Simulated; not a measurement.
Phonon calculation of ScAl

The run: phonon calculation of ScAl (Pm-3m, 2 atoms in the cell). Method and program: DFT LDA, scalar-relativistic, plane waves, PAW, no spin polarisation.

The structure derives from a Materials Project entry. It belongs to a series of runs on one base structure; here: phonons at rest. Figures and captions count atoms from 1; the log counts them from 0 in places.

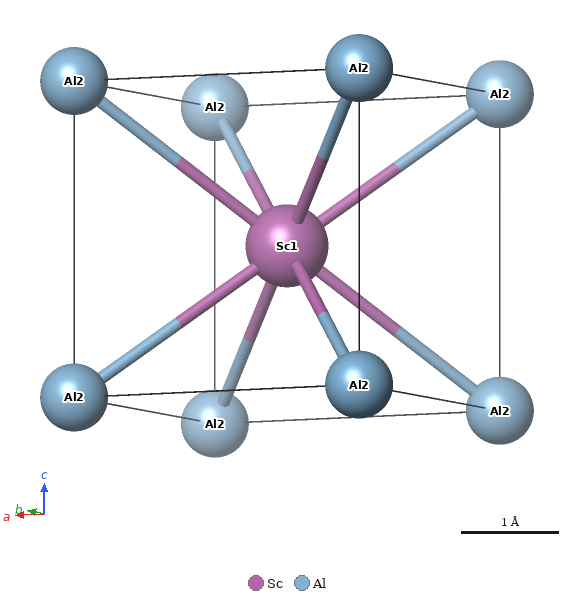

*The structure (ball-and-stick view of the cell of the calculation, seen at an oblique angle; atoms are numbered from 1 in the order of the input).*

**Input file**
```yaml
crystal:
  lattice:
    - [3.3103785509, 0.0, 0.0]
    - [0.0, 3.3103785509, 0.0]
    - [0.0, 0.0, 3.3103785509]
  atoms:
    - { symbol: Sc, position: [0.5, 0.5, 0.5] }
    - { symbol: Al, position: [0.0, 0.0, 0.0] }
basis:
  ecutwfc: 420
kpoints:
  mp_grid: { grid: [12, 12, 12] }
hamiltonian:
  xc: lda
scf:
  occupations: { method: fermi_dirac, width: 0.15 }
output:
  eigenvalues: true
phonons:
  method: dfpt
  eigenvectors: true
  qmesh: [2, 2, 2]
  temperatures: { t_max: 1000, t_step: 100 }
  qpath:
    path:
      - [[0.0, 0.0, 0.0], [0.0, 0.5, 0.0], [0.5, 0.5, 0.0], [0.0, 0.0, 0.0], [0.5, 0.5, 0.5], [0.0, 0.5, 0.0]]
      - [[0.5, 0.5, 0.5], [0.5, 0.5, 0.0]]
    npoints: 8
```

Hardware: 2 threads of Oxide Virtual Turin-like (Zen 5), 32 GiB of memory available, shared host.

Run as:
```bash
dft run input.yaml --threads 2 --pin off --max-ram 6144MiB --backend cpu --events-out ev --progress --plain --runs-dir out
```

**The program's output**
```
Engine: dft, x86_64-unknown-linux-gnu
Pseudopotentials: kind: paw
Pseudopotential: Sc, paw, valence charge 11, recommended cutoff 420 eV (normal), Sc.paw
Pseudopotential: Al, paw, valence charge 3, recommended cutoff 420 eV (normal), Al.paw
Functional definition: SPW92
  exchange = slater_x
  correlation = pw_c
Crystal: 2 atoms, lattice volume = 36.277 Å³
Basis set: ecut = 420 eV, 739 PW (Γ), exchange–correlation on 48×48×48 points (8 copies of the dense FFT grid, shifted against one another)
Bands: 11, of which v1, the nominal top of the filled ones, is band 7 counted from 1 (6 counted from 0)
Symmetry: 48 space group operations
k-points: 84 of 1728
Non-local potential: Sc, projectors of the file, l = 0: 3, l = 1: 2, l = 2: 3, l = 3: 1
Non-local potential: Al, projectors of the file, l = 0: 2, l = 1: 2, l = 2: 1
PAW form: soft (Blöchl's): semilocal exchange-correlation on the pseudo side does not see the compensation charge
PAW frozen core: Sc, regenerated for the run's functional, and the local potential with it (the file was generated under x = pbe(κ = 0.804, μ = 0.2195149727645171), c = pbe(β = 0.06672455060314922))
PAW frozen core: Al, regenerated for the run's functional, and the local potential with it (the file was generated under x = pbe(κ = 0.804, μ = 0.2195149727645171), c = pbe(β = 0.06672455060314922))
PAW one-centre angular grid: Sc, 590 points (default); XC on 64 Gauss nodes
PAW one-centre angular grid: Al, 110 points (default); XC on 64 Gauss nodes
Initial density: superposition of atomic densities (neutral atoms: chi_scale 0, normalization atom), corrected by the library's trained network
Initial wavefunctions: pseudopotential atomic-orbital guess
Functional: x = slater, c = lda
SCF iter   1: F=—  HF=-2602.904609 eV  |F-HF|=—  |Δ(HF+E_count)|=         —  Δρ=4.20e-3  dr2=7.24e-3  ethr=1.77e-3  ⟨swp⟩=5.0  Hψ=4910  notcnv=0
preconditioner: auto → none  [metal: Δε(μ)=0.052 eV  Ē_g=5.075 eV  σ=0.150 eV  W_gap=0.09  n_scr=6 (ndim 8)  ℏωp=15.1 eV  f_vac=0.000  D(μ)=0.93/eV (n_scr^D=6)  sad-step TF]
SCF iter   2: F=—  HF=-2602.903470 eV  |F-HF|=—  |Δ(HF+E_count)|=   1.14e-3  Δρ=2.56e-3  dr2=2.34e-3  ethr=5.17e-5  ⟨swp⟩=1.0  Hψ=1596  notcnv=0
SCF iter   3: F=—  HF=-2602.903108 eV  |F-HF|=—  |Δ(HF+E_count)|=   3.62e-4  Δρ=5.60e-4  dr2=1.88e-4  ethr=1.67e-5  ⟨swp⟩=1.9  Hψ=1125  notcnv=0
SCF iter   4: F=—  HF=-2602.903056 eV  |F-HF|=—  |Δ(HF+E_count)|=   5.18e-5  Δρ=1.48e-4  dr2=7.55e-6  ethr=1.34e-6  ⟨swp⟩=2.9  Hψ=1696  notcnv=0
SCF iter   5: F=—  HF=-2602.903057 eV  |F-HF|=—  |Δ(HF+E_count)|=   6.95e-7  Δρ=1.21e-5  dr2=5.17e-8  ethr=5.39e-8  ⟨swp⟩=2.7  Hψ=1547  notcnv=0
SCF iter   6: F=—  HF=-2602.903055 eV  |F-HF|=—  |Δ(HF+E_count)|=   1.42e-6  Δρ=1.27e-6  dr2=3.81e-10  ethr=3.69e-10  ⟨swp⟩=2.2  Hψ=1181  notcnv=0
SCF iter   7: F=-2602.903055 eV  HF=-2602.903055 eV  |F-HF|=1.36e-12  |Δ(HF+E_count)|=  1.88e-10  Δρ=8.34e-8  dr2=2.65e-12  ethr=1.00e-12  ⟨swp⟩=3.2  Hψ=3843  notcnv=0
the search or the solves at the SCF's close seem to have found levels that the self-consistency loop had missed (the run counts 1). By its estimate they hold under 1e-12 electrons; where the run keeps them, the occupations were computed again with them
SCF 1 converged in 7 iterations: F = -2602.903055 eV  dr2 = 2.65e-12
  greatest PAW one-centre occupation: 0.998 electrons in one spin orbital (limit 2), on the Sc atom at site 0 (counted from 0), in its partial waves of l = 0
Initial density: read from a saved state, or passed on in memory by an earlier SCF of this step, an earlier step, the calling program or the single point that the run made first
iter 1 solved again at ethr=3.56e-9 eV; its pass at ethr=3.10e-3 eV (dr2=4.98e-7 eV) is discarded
SCF iter   1: F=—  HF=-2602.903055 eV  |F-HF|=—  |Δ(HF+E_count)|=         —  Δρ=1.17e-7  dr2=2.93e-12  ethr=3.56e-9  ⟨swp⟩=3.0  Hψ=7925  notcnv=0
eigensolver tolerance schedule: the retry pair's looser diagonalisation over-reported the residual by 169915.32 of it (diagonalisation noise at 0.24 of the residual, at the tolerance the schedule requests for it); recorded, not acted on — ethr = c·dr2/N_el stays at c = 1.0e-1
preconditioner: auto → none  [metal: Δε(μ)=0.049 eV  Ē_g=5.110 eV  σ=0.150 eV  W_gap=0.08  n_scr=6 (ndim 8)  ℏωp=15.1 eV  f_vac=0.000  D(μ)=0.92/eV (n_scr^D=6)]
SCF iter   2: F=-2602.903055 eV  HF=-2602.903055 eV  |F-HF|=4.55e-13  |Δ(HF+E_count)|=  2.93e-10  Δρ=4.18e-8  dr2=1.71e-13  ethr=1.00e-12  ⟨swp⟩=3.7  Hψ=3129  notcnv=0
SCF 2 converged in 2 iterations: F = -2602.903055 eV  dr2 = 1.71e-13
phonons: the bands overlap, so this run is a metal and interpolates without the dipole-dipole term. If the crystal is really an insulator or semiconductor, its LO-TO splitting is missing
NSCF: frozen V_eff on 84 k-points
NSCF: frozen V_eff on 196 k-points
DFPT response loops at q = (0, 0, 0) (fractional): preconditioner auto → Kerker (q_TF=auto, 2.328 Å⁻¹) (partly filled bands, converged f_vac=0.000); β = 1.00, the filter's whole step (`scf.mixing.beta` (0.50) is not read by the response loops under this deck's `scf.mixing.preconditioner`; to damp them name `kerker` or `kerker_dos`, under which they read `scf.mixing.beta`, and type it under 1.00, their step now; both keys bind the ground state too); Broyden in place of MSR1
NSCF: frozen V_eff on 686 k-points
DFPT response loops at q = (0, 0, -0.5) (fractional): mixed as the last ones told, above
NSCF: frozen V_eff on 686 k-points
DFPT response loops at q = (0, -0.5, -0.5) (fractional): mixed as the last ones told, above
NSCF: frozen V_eff on 392 k-points
DFPT response loops at q = (-0.5, -0.5, -0.5) (fractional): mixed as the last ones told, above
SCF converged after 7 iterations
Free energy (F): -2602.903055 eV
Harris-Foulkes:  -2602.903055 eV  (|F-HF|=1.36e-12)
Internal energy: -2602.830095 eV  (E = F + TS)
E sigma→0 (E₀):  -2602.866575 eV
Entropy (-TS):   -0.072961 eV (-36.480 meV/atom)
Fermi energy:    9.957282 eV
--- Per-component energies (eV) ---
  E_band       = -142.862148
  E_kinetic    = 286.377510
  E_local      = -899.984005  (includes V_loc(G=0)·N_el)
  E_nonlocal   = 98.365019
  E_hartree    = 326.778153
  E_xc         = -143.551886
  E_vxc        = -159.264873  (∫ρ·V_xc dr)
  E_paw        = -1353.843691  (= ΣΔE_a)
  E_vpaw       = -121.912153  (= ΣTr[D̂ρ^β])
  E_aug_tail   = 0.000006  (compensation charges beyond the density's cutoff)
  E_ewald      = -917.331841
  E_core_change = 0.360639  (= ΣΔE_core)
  E_smearing   = -0.072961  (= −TS)
  E_closure    = -0.000000  (closes the sum)
  Σ components = -2602.903055   (vs F -2602.903055, Δ=0.00e0)
--- Band table (eV; the first three rows and the last of 84) ---
  k-point 0: bands = ["-38.7997", "-17.6614", "-17.6614", "-17.6614", "1.3728", "9.2263", "9.2263", "12.8046", "12.8046", "12.8046", "13.9447"]
  k-point 1: bands = ["-38.7983", "-17.6768", "-17.6600", "-17.6600", "1.4769", "9.1371", "9.2792", "12.4708", "12.4708", "12.8207", "13.6532"]
  k-point 2: bands = ["-38.7947", "-17.7186", "-17.6563", "-17.6563", "1.7843", "8.7799", "9.4309", "11.9334", "11.9334", "12.8654", "13.2216"]
  k-point 83: bands = ["-38.7424", "-17.8222", "-17.8222", "-17.8222", "7.3213", "7.3213", "7.3213", "9.6912", "13.1206", "13.1206", "13.1206"]
--- Phonons (Γ-DFPT): 2 representative perturbations + reference (Σ response iterations 6) ---
  ASR residual: 1.453e-3 → 0.000e0 eV/Å²; symmetrization residual: 5.443e-7 eV/Å²
  ASR residual per site (eV/Å²): 1.45e-3 1.61e-5
  Γ frequencies (cm⁻¹): 0.00 0.00 0.00 295.04 295.04 295.04
--- Phonons (arbitrary-q DFPT): 4 irreducible q on the 2×2×2 mesh ---
  q = [0.0000, 0.0000, 0.0000] (star 1, of the zone-centre solve; hermiticity 2.02e-7, symmetrization 4.86e-13): 0.00 0.00 0.00 295.04 295.04 295.04
  q = [0.0000, 0.0000, -0.5000] (star 3, 4 solved perturbations in 1078 linear systems a pass and spin channel, the states on 343 of 1728 k-point pairs; hermiticity 3.33e-9, symmetrization 8.23e-10): 189.30 189.30 244.07 245.21 250.64 250.64
  q = [0.0000, -0.5000, -0.5000] (star 3, 4 solved perturbations in 1078 linear systems a pass and spin channel, the states on 343 of 1728 k-point pairs; hermiticity 1.20e-7, symmetrization 4.85e-13): 53.54 53.54 170.09 267.95 351.24 351.24
  q = [-0.5000, -0.5000, -0.5000] (star 1, 2 solved perturbations on 196 of 1728 k-point pairs; hermiticity 9.59e-14, symmetrization 6.96e-13): 237.51 237.51 237.51 279.28 279.28 279.28
  sum rule: each row above includes the acoustic sum rule's correction from the zone centre's row sums; it moved no ω² by more than (2.96 cm⁻¹)²
  mesh force constants: q→R imaginary residual 3.05e-17; ASR residual 1.453e-3 → 0.000e0 eV/Å²; symmetrization residual 9.770e-15 eV/Å²
  interpolated dispersion: 50 rows × 6 modes
  density of states and harmonic sums: on the 20×20×20 q-mesh, interpolated from the force constants of a 2×2×2 supercell (no non-analytic term)
  largest difference from the sums on the solved wave vectors: F 4.66e-2 eV, S 7.89e-5 and C_V 3.23e-5 eV/K
  zero-point energy: 0.082067 eV/cell   skipped modes (ω ≤ 0): 3   left out of the sums: 6.25e-5 of the cell's modes: C_V's classical limit lies that fraction below 3 k_B per atom; for a crystal, a wire or a layer, F and S can be off by more, and a phonons.interpolated_qmesh denser along its periods is the remedy for the sampling
```

**File phthermo.tsv**
```
# format = dft-phthermo/1
# interpolated_qmesh = 20 20 20
# force_constants_supercell = 2 2 2
# non_analytic_term = not included (the non-analytic LO-TO correction is not applied to the interpolated dynamical matrix; polar crystals: no LO-TO splitting at GAMMA, and LO and other optical branches, acoustic branches and sound speeds, and with them the density of states and the thermodynamics, can be off between the wave vectors that the force constants were sampled on, most near GAMMA; a larger extent of the force constants narrows that region and is not shown to mend the acoustic slopes)
# zero_point_energy_ev = 8.2066923214e-2
# n_skipped_modes = 3
# share_of_modes_left_out = 6.2500000000e-5
# rigid_motions_known_by = geometry
# t_k	f_vib_ev	s_ev_per_k	c_v_ev_per_k
0.0000	8.2066923214e-2	0.0000000000e0	0.0000000000e0
100.0000	7.7064806245e-2	1.4881133427e-4	2.4953590756e-4
200.0000	5.0057457347e-2	3.8340081584e-4	4.1402668654e-4
300.0000	2.3097973539e-3	5.6295332545e-4	4.6638482465e-4
400.0000	-6.1137057672e-2	7.0040511750e-4	4.8744882521e-4
500.0000	-1.3686283726e-1	8.1040426198e-4	4.9775262813e-4
600.0000	-2.2259848048e-1	9.0170985368e-4	5.0350564890e-4
700.0000	-3.1676001776e-1	9.7961057073e-4	5.0702920206e-4
800.0000	-4.1818726326e-1	1.0474757270e-3	5.0933852174e-4
900.0000	-5.2599668355e-1	1.1075646104e-3	5.1093208607e-4
1000.0000	-6.3949417472e-1	1.1614590787e-3	5.1207713368e-4
```

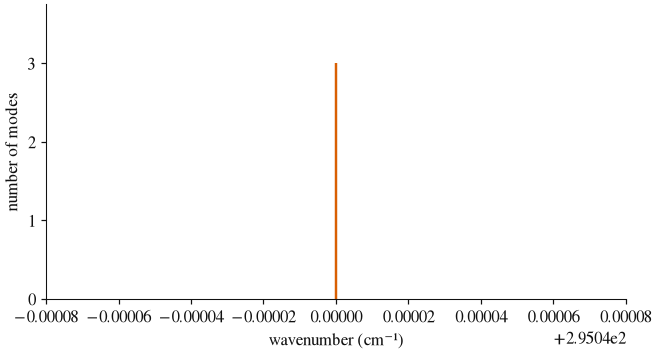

*Optical phonons at the zone centre (no LO–TO term); neighbouring modes closer than 3 cm⁻¹ are counted in one stick.*

3 modes from 295 to 295 cm⁻¹, none imaginary.

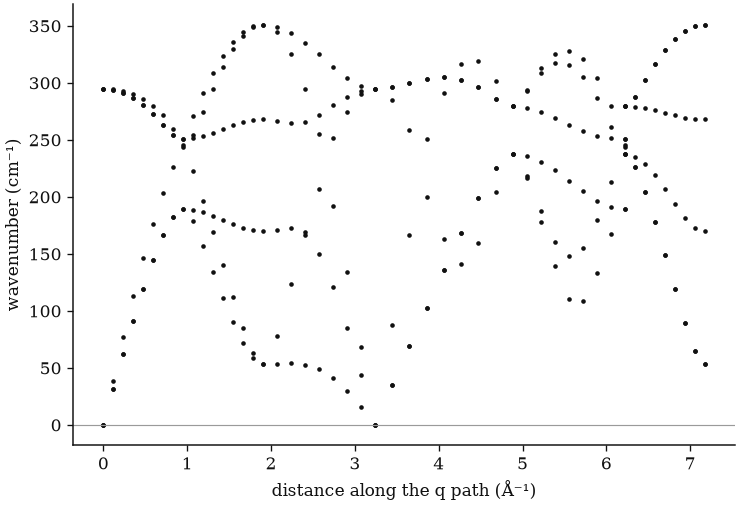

*Phonon frequencies along the path of the input (imaginary ones negative).*

The highest is 351 cm⁻¹; no branch is clearly imaginary on this path.

**Key numbers**

| quantity | value |
| --- | --- |
| outcome | converged |
| space group (tolerance 0.01 Å) | Pm-3m (221) |
| electrons treated | 14 |
| free energy | −2602.9031 eV |
| Fermi energy | 9.957 eV |
| gap on the k-point mesh | none (metallic) |
| wall time | 53 s (CPU time 98 s) |
| peak memory | 0.75 GiB |

**Remarks**

Results are sensitive to the k-point mesh.
